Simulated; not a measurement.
# Zr (P6_3/mmc): further runs

Runs on Zr. Level: PBE. Tasks: single point, equation of state.

Program: an electronic-structure code. These are calculated values, not measurements. Logs are shortened: lines on timing, memory, paths and dates and some standing lists are left out, and cuts for length are marked.

## Step 1: The structure

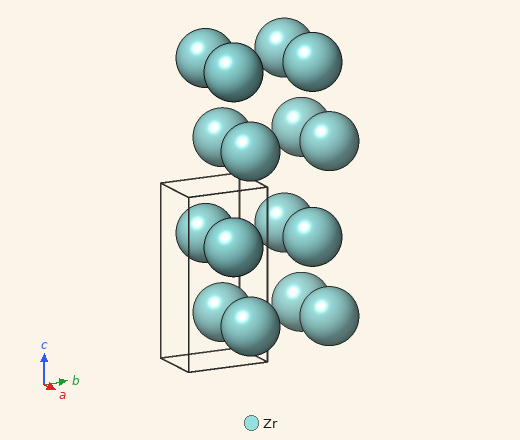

The structure, seen slightly off an axis (zirconium light teal).

## Step 2: Single point, PBE, 21.88 Å³/atom (volume scaled by 0.94)

File input.yaml:

```yaml
crystal:
  lattice:
    - [3.1660223034, 0.0, 0.0]
    - [-1.5830111517, 2.7418557436, 0.0]
    - [0.0, 0.0, 5.0419297016]
  atoms:
    - { symbol: Zr, position: [0.6666666667, 0.3333333333, 0.75] }
    - { symbol: Zr, position: [0.3333333333, 0.6666666667, 0.25] }
hamiltonian:
  xc: pbe
  pseudopotentials: { kind: nc, accuracy: stringent }
kpoints:
  mp_grid: { grid: [9, 9, 5] }
scf:
  occupations: { method: fermi_dirac, width: 0.05 }
output:
  forces: true
  stress: true
  eigenvalues: true
```

Potentials or basis: PseudoDojo stringent (PBE files).

On the command line:

```sh
$ dft run input.yaml --threads 2 --pin off --max-ram 5632MiB --backend cpu --events-out ev --progress --plain --runs-dir out
```

Standard output:

```text
Warning: The stringent table, which hamiltonian.pseudopotentials names, holds the potential of the library's standard table for Zr (one content_sha256, or a second file that the publisher made of the same generator input, which states another). The run takes no other species from the library, so that hamiltonian.pseudopotentials.accuracy: standard would change no potential of it. The deck needs no change, but a comparison with a run at hamiltonian.pseudopotentials.accuracy: standard does not test the potential of Zr. With hamiltonian.pseudopotentials.accuracy and source left out a run reads another potential of Zr, from this project's own files. To test it, run on another potential, such as that of hamiltonian.pseudopotentials: {kind: paw}
Warning: RAYON_NUM_THREADS=2 ignored (pool sized by the plan → 2); use --threads N
Engine: dft, aarch64-unknown-linux-gnu
Pseudopotentials: kind: nc
Pseudopotential: Zr, nc, valence charge 12, recommended cutoff 897.975746 eV (normal), Zr.nc.paw (PseudoDojo's, or run here from an input of PseudoDojo's; its table is named by hamiltonian.pseudopotentials.accuracy)
Functional definition: PBE
  parameter kappa = 0.804
  parameter beta = 0.06672455060314922
  exchange = pbe_x(kappa = kappa, mu = beta*pi^2/3)
  correlation = pbe_c(beta = beta)
Crystal: 2 atoms, lattice volume = 43.768 Å³
Basis set: ecut = 897.975746 eV, 2683 PW (Γ), exchange–correlation on 64×64×100 points (8 copies of the dense FFT grid, shifted against one another)
Bands: 16, of which v1, the nominal top of the filled ones, is band 12 counted from 1 (11 counted from 0)
Symmetry: 24 space group operations
Space group: P63/mmc (ITA 194), of the structure as read, at distance tolerance 3.5e-5 Å
k-points: 36 of 405
Non-local potential: Zr, projectors of the file, l = 0: 2, l = 1: 2, l = 2: 2
Initial density: superposition of atomic densities (chi_scale 0.1, normalization cell)
Initial wavefunctions: pseudopotential atomic-orbital guess
Functional: x = pbe(κ = 0.804, μ = 0.2195149727645171), c = pbe(β = 0.06672455060314922)
SCF iter   1: F=—  HF=-2755.037769 eV  |F-HF|=—  |Δ(HF+E_count)|=         —  Δρ=2.98e-2  dr2=4.70e-1  ethr=3.10e-3  ⟨swp⟩=5.6  Hψ=2870  notcnv=0
preconditioner: auto → none  [metal: Δε(μ)=0.034 eV  Ē_g=3.424 eV  σ=0.050 eV  W_gap=0.17  n_scr=8 (ndim 8)  ℏωp=15.9 eV  f_vac=0.000  D(μ)=1.97/eV (n_scr^D=22)  sad-step TF]
SCF iter   2: F=—  HF=-2754.932135 eV  |F-HF|=—  |Δ(HF+E_count)|=   1.06e-1  Δρ=1.80e-2  dr2=1.70e-1  ethr=1.96e-3  ⟨swp⟩=2.0  Hψ=981  notcnv=0
SCF iter   3: F=—  HF=-2754.880575 eV  |F-HF|=—  |Δ(HF+E_count)|=   5.16e-2  Δρ=1.12e-3  dr2=3.77e-4  ethr=7.06e-4  ⟨swp⟩=3.7  Hψ=1204  notcnv=0
SCF iter   4: F=—  HF=-2754.880635 eV  |F-HF|=—  |Δ(HF+E_count)|=   6.02e-5  Δρ=2.39e-4  dr2=7.27e-6  ethr=1.57e-6  ⟨swp⟩=2.5  Hψ=1050  notcnv=0
SCF iter   5: F=—  HF=-2754.880642 eV  |F-HF|=—  |Δ(HF+E_count)|=   7.03e-6  Δρ=2.38e-5  dr2=1.06e-7  ethr=3.03e-8  ⟨swp⟩=2.2  Hψ=836  notcnv=0
SCF iter   6: F=-2754.880642 eV  HF=-2754.880642 eV  |F-HF|=7.26e-10  |Δ(HF+E_count)|=   4.95e-8  Δρ=3.84e-6  dr2=3.38e-9  ethr=4.17e-10  ⟨swp⟩=7.0  Hψ=3144  notcnv=0
SCF 1 converged in 6 iterations: F = -2754.880642 eV  dr2 = 3.38e-9
SCF converged after 6 iterations
Free energy (F): -2754.880642 eV
Harris-Foulkes:  -2754.880642 eV  (|F-HF|=7.26e-10)
Internal energy: -2754.863642 eV  (E = F + TS)
E sigma→0 (E₀):  -2754.872142 eV
Entropy (-TS):   -0.017000 eV (-8.500 meV/atom)
Fermi energy:    15.174231 eV
--- Per-component energies (eV) ---
  E_band       = -164.841912
  E_kinetic    = 790.111610
  E_local      = -1502.051768  (includes V_loc(G=0)·N_el)
  E_nonlocal   = 288.701246
  E_hartree    = 355.771343
  E_xc         = -546.547116
  E_vxc        = -453.145191  (∫ρ·V_xc dr)
  E_ewald      = -2140.848957
  E_smearing   = -0.017000  (= −TS)
  E_closure    = -0.000000  (closes the sum)
  Σ components = -2754.880642   (vs F -2754.880642, Δ=0.00e0)
--- Forces (eV/Å), atoms counted from 1 ---
  atom   1  Zr     0.00000000    -0.00000000    -0.00000000
  atom   2  Zr    -0.00000000     0.00000000     0.00000000
  max |Σ_I F_I| component: 0.00e0 eV/Å
--- Stress (GPa, compression-positive) ---
        6.655994       0.000000       0.000000
        0.000000       6.655994       0.000000
        0.000000       0.000000       8.133002
  P = ⅓ Tr σ = 7.1483 GPa (71.483 kbar)
--- Band table (eV; the first three rows and the last of 36) ---
  k-point 0: bands = ["-33.5689", "-33.3692", "-12.2157", "-11.1634", "-11.1634", "-10.9935", "-10.9935", "-10.9923", "9.4094", "11.9585", "16.0261", "16.0261", "16.1967", "16.5833", "16.7826", "16.7826"]
  k-point 1: bands = ["-33.5502", "-33.3886", "-12.1067", "-11.1474", "-11.1474", "-11.1182", "-11.0099", "-11.0099", "9.7620", "11.9535", "15.8793", "15.8793", "15.9290", "15.9759", "16.5299", "16.5299"]
  k-point 2: bands = ["-33.5009", "-33.4392", "-11.8144", "-11.4376", "-11.1052", "-11.1052", "-11.0527", "-11.0527", "10.6728", "11.6189", "15.2266", "15.3801", "15.8333", "15.8333", "16.0893", "16.0893"]
  k-point 35: bands = ["-33.3464", "-33.3464", "-11.9222", "-11.9222", "-11.7183", "-11.5969", "-11.2034", "-11.2034", "13.5705", "13.6255", "13.6255", "13.9477", "15.2076", "15.2076", "17.0705", "17.7366"]
```

Run time: 1.8 s. Hardware: 2 threads of Arm Neoverse V2, shared host; peak memory 0.33 GiB.

What came out:

- Free energy: -2754.8806 eV
- Pressure: 7.1 GPa
- Band gap on the k mesh: none (metal or under the smearing width)

## Step 3: Single point, PBE, 22.35 Å³/atom (volume scaled by 0.96)

Edit input.yaml of step 2 so:

```diff
@@ -2,5 +2,5 @@
   lattice:
-    - [3.1660223034, 0.0, 0.0]
-    - [-1.5830111517, 2.7418557436, 0.0]
-    - [0.0, 0.0, 5.0419297016]
+    - [3.1883189697, 0.0, 0.0]
+    - [-1.5941594848, 2.7611652231, 0.0]
+    - [0.0, 0.0, 5.0774374186]
   atoms:
@@ -19 +19,5 @@
   eigenvalues: true
+  write_density: true
+  write_potential: true
+  elf: true
+  volumetric_format: npy
```

Potentials or basis: PseudoDojo stringent (PBE files).

On the command line:

```sh
$ dft run input.yaml --threads 2 --pin off --max-ram 5632MiB --backend cpu --events-out ev --progress --plain --runs-dir out
```

Wall time 2.6 s (2 threads of Arm Neoverse V2, shared host); peak memory 0.34 GiB.

It converged, with:

| Quantity | Value |
| --- | --- |
| Free energy | -2754.9152 eV |
| Pressure | 4.8 GPa |
| Band gap on the k mesh | none (metal or under the smearing width) |

## Step 4: Single point, PBE, 22.82 Å³/atom (volume scaled by 0.98)

Edit input.yaml of step 3 so:

```diff
@@ -2,5 +2,5 @@
   lattice:
-    - [3.1883189697, 0.0, 0.0]
-    - [-1.5941594848, 2.7611652231, 0.0]
-    - [0.0, 0.0, 5.0774374186]
+    - [3.2103080712, 0.0, 0.0]
+    - [-1.6051540356, 2.7802083436, 0.0]
+    - [0.0, 0.0, 5.112455335]
   atoms:
@@ -19,5 +19 @@
   eigenvalues: true
-  write_density: true
-  write_potential: true
-  elf: true
-  volumetric_format: npy
```

On the command line:

```sh
$ dft run input.yaml --threads 2 --pin off --max-ram 5632MiB --backend cpu --events-out ev --progress --plain --runs-dir out
```

Wall time 1.8 s (2 threads of Arm Neoverse V2, shared host); peak memory 0.33 GiB.

The run converged. Its results:

| Item | Value |
| --- | --- |
| Free energy | -2754.9364 eV |
| Pressure | 2.6 GPa |
| Band gap on the k mesh | none (metal or under the smearing width) |

## Step 5: Single point, PBE, 23.28 Å³/atom

Edit input.yaml of step 4 so:

```diff
@@ -2,5 +2,5 @@
   lattice:
-    - [3.2103080712, 0.0, 0.0]
-    - [-1.6051540356, 2.7802083436, 0.0]
-    - [0.0, 0.0, 5.112455335]
+    - [3.232, 0.0, 0.0]
+    - [-1.616, 2.798994105, 0.0]
+    - [0.0, 0.0, 5.147]
   atoms:
@@ -19 +19,5 @@
   eigenvalues: true
+  write_density: true
+  write_potential: true
+  elf: true
+  volumetric_format: npy
```

On the command line:

```sh
$ dft run input.yaml --threads 2 --pin off --max-ram 5632MiB --backend cpu --events-out ev --progress --plain --runs-dir out
```

It took 2.7 s on 2 threads of Arm Neoverse V2, shared host; peak memory 0.34 GiB.

Results (log left out):

```yaml
Free_energy: -2754.9455 eV
Pressure: 0.6 GPa
Band_gap_on_the_k_mesh: none (metal or under the smearing width)
```

## Step 6: Single point, PBE, 23.75 Å³/atom (volume scaled by 1.02)

Edit input.yaml of step 5 so:

```diff
@@ -2,5 +2,5 @@
   lattice:
-    - [3.232, 0.0, 0.0]
-    - [-1.616, 2.798994105, 0.0]
-    - [0.0, 0.0, 5.147]
+    - [3.2534045973, 0.0, 0.0]
+    - [-1.6267022986, 2.81753103, 0.0]
+    - [0.0, 0.0, 5.1810870861]
   atoms:
```

Potentials or basis: PseudoDojo stringent (PBE files).

On the command line:

```sh
$ dft run input.yaml --threads 2 --pin off --max-ram 5632MiB --backend cpu --events-out ev --progress --plain --runs-dir out
```

Run time: 2.9 s. Hardware: 2 threads of Arm Neoverse V2, shared host; peak memory 0.34 GiB.

It converged, with:

```yaml
Free_energy: -2754.9434 eV
Pressure: -1.3 GPa
Band_gap_on_the_k_mesh: none (metal or under the smearing width)
```

## Step 7: Single point, PBE, 24.21 Å³/atom (volume scaled by 1.04)

Edit input.yaml of step 6 so:

```diff
@@ -2,5 +2,5 @@
   lattice:
-    - [3.2534045973, 0.0, 0.0]
-    - [-1.6267022986, 2.81753103, 0.0]
-    - [0.0, 0.0, 5.1810870861]
+    - [3.2745311931, 0.0, 0.0]
+    - [-1.6372655966, 2.8358271987, 0.0]
+    - [0.0, 0.0, 5.2147314515]
   atoms:
```

On the command line:

```sh
$ dft run input.yaml --threads 2 --pin off --max-ram 5632MiB --backend cpu --events-out ev --progress --plain --runs-dir out
```

Wall time 2.5 s (2 threads of Arm Neoverse V2, shared host); peak memory 0.35 GiB.

It converged, with:

- Free energy: -2754.9309 eV
- Pressure: -3.0 GPa
- Band gap on the k mesh: none (metal or under the smearing width)

## Step 8: Single point, PBE, 24.68 Å³/atom (volume scaled by 1.06)

Edit input.yaml of step 7 so:

```diff
@@ -2,5 +2,5 @@
   lattice:
-    - [3.2745311931, 0.0, 0.0]
-    - [-1.6372655966, 2.8358271987, 0.0]
-    - [0.0, 0.0, 5.2147314515]
+    - [3.2953886421, 0.0, 0.0]
+    - [-1.647694321, 2.8538902793, 0.0]
+    - [0.0, 0.0, 5.247947197]
   atoms:
```

On the command line:

```sh
$ dft run input.yaml --threads 2 --pin off --max-ram 5632MiB --backend cpu --events-out ev --progress --plain --runs-dir out
```

Run time: 2.5 s. Hardware: 2 threads of Arm Neoverse V2, shared host; peak memory 0.36 GiB.

Results (log left out):

```yaml
Free_energy: -2754.9090 eV
Pressure: -4.5 GPa
Band_gap_on_the_k_mesh: none (metal or under the smearing width)
```

## Step 9: Equation of state, PBE

Potentials or basis: PseudoDojo stringent.

This step only gathers the single runs of the series.

What came out:

```yaml
Equilibrium_volume: 23.42 Å³/atom
Bulk_modulus_at_fixed_shape_and_positions: 94 GPa
Pressure_derivative_of_the_bulk_modulus: 3.2
```

Energy against volume, from the lowest point:
```
volume (Å³/atom)  energy (meV/atom)
          21.884              32.42
          22.350              15.16
          22.815               4.53
          23.281               0.00
          23.746               1.07
          24.212               7.29
          24.678              18.24
```

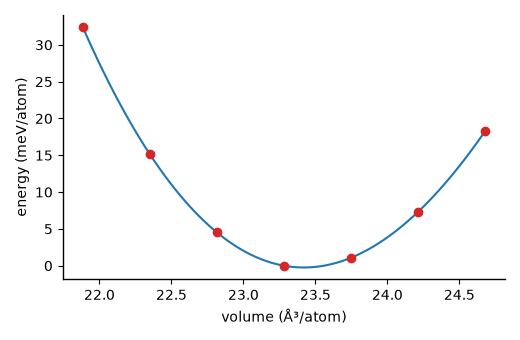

Energy against volume with the fitted curve.

Caveat: the cell was scaled at fixed shape and fractional positions, which overstates the stiffness of a crystal with free parameters, most of all of layers and chains.
